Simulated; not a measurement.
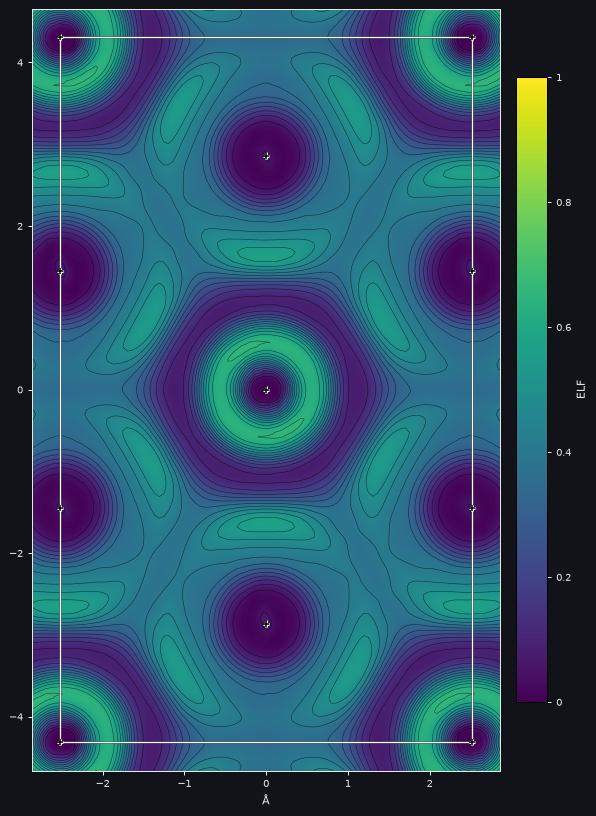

The ELF on a plane through atoms (crosses mark nuclei in the plane).

Level of theory: DFT r2SCAN, scalar-relativistic, plane waves, PAW.

Candidates:
A. Ta$_{2}$C, a = 2.86 Å, b = 2.86 Å, c = 5.14 Å, α = 90.00°, β = 90.00°, γ = 120.00°. Space group P-3m1; changed on purpose from its base cell (strain -0.080 along x and y, +0.040 along z, atoms carried along); not relaxed (largest force 0.9 eV/Å); computed pressure about 48 GPa in this cell.
B. TiGe$_{2}$, a = 5.03 Å, b = 8.62 Å, c = 8.75 Å, α = 90.00°, β = 90.00°, γ = 90.00°. Space group Fddd; computed without spin polarisation.
C. Al$_{2}$Ru, a = 3.12 Å, b = 3.12 Å, c = 8.44 Å, α = 90.00°, β = 90.00°, γ = 90.00°. Space group I4/mmm; a structure from a database of computed crystals, not necessarily the ambient phase; computed without spin polarisation.

Question: Which candidate gave the map?

Answer: Candidate B: TiGe$_{2}$ on the (001) plane of the conventional cell, which holds Ti and Ge. Ti–Ge (2.86 Å): the ELF is about 0.40 at the midpoint. Ti–Ge (2.90 Å): the ELF is about 0.40 at the midpoint.

Wall times: r2SCAN single point (2 runs, 3 atoms), 13 s to 1.7 min each on 1 to 2 threads; r2SCAN cell relaxation (6 atoms), 11 min on one thread. They ran on various AMD EPYC, Arm Neoverse and Intel Xeon processors. This isn't a like-for-like benchmark. The hosts were shared with other jobs. The program was a development build.
